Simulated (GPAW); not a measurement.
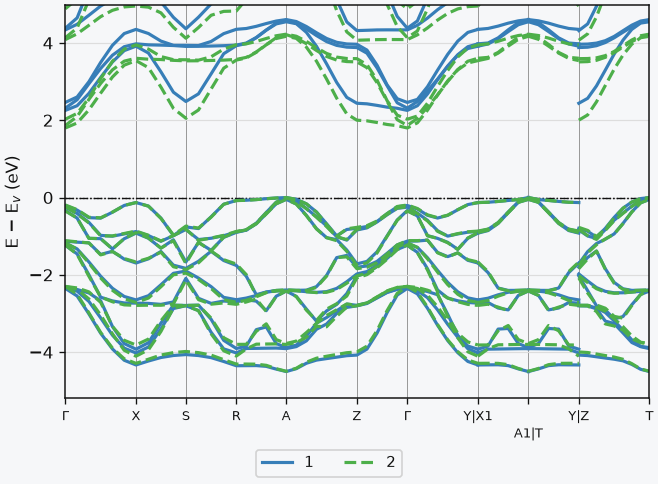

Band structures of BaTiO$_{3}$, space group Amm2, 5 atoms in the primitive cell (a = 3.99 Å, b = 4.02 Å, c = 4.02 Å, α = 89.83°, β = 90.00°, γ = 90.00°), by two methods on the same cell. Each is counted from its own valence-band top.

Which curve is which? The methods: LDA, r2SCAN.

1 is r2SCAN; 2 is LDA. r2SCAN gives a gap of 2.25 eV along the path and LDA gives a gap of 1.80 eV along the path.

Settings. r2SCAN: GPAW PAW data sets (gpaw-data 1.2.1), no spin polarisation, no spin-orbit coupling, 5×5×5 k mesh, 800 eV cutoff, Fermi-Dirac smearing of 0.05 eV (GPAW 26.7.0). LDA: the program's PAW data sets (release 1.2.1) made for this functional, no spin polarisation, no spin-orbit coupling, 5×5×5 k mesh, 800 eV cutoff, Fermi-Dirac smearing of 0.05 eV (GPAW 26.7.0).

In reduced coordinates of the cell that was run, X is (0, 0.499, −0.499), S is (0, 0, −0.5), R is (−0.5, 0, −0.5), A is (−0.5, 0.499, −0.499), Z is (−0.5, 0, 0), Y is (0, −0.5, −0.5), X1 is (0, −0.499, −0.501), A1 is (−0.5, −0.499, −0.501) and T is (−0.5, −0.5, −0.5). The cell is at −7 GPa in LDA and 1 GPa in r2SCAN. LDA, GGA and most meta-GGA functionals understate gaps. r2SCAN: the PAW data sets were made with another functional.

Wall time of the runs with 5 atoms in the input: LDA band structure, 2.8 min on one thread of Intel Xeon Platinum 8375C (Ice Lake); r2SCAN band structure, 6 min on one thread of Arm Neoverse V2. The times give a sense of scale, and aren't a controlled comparison. The hosts were shared, so the times are rough.
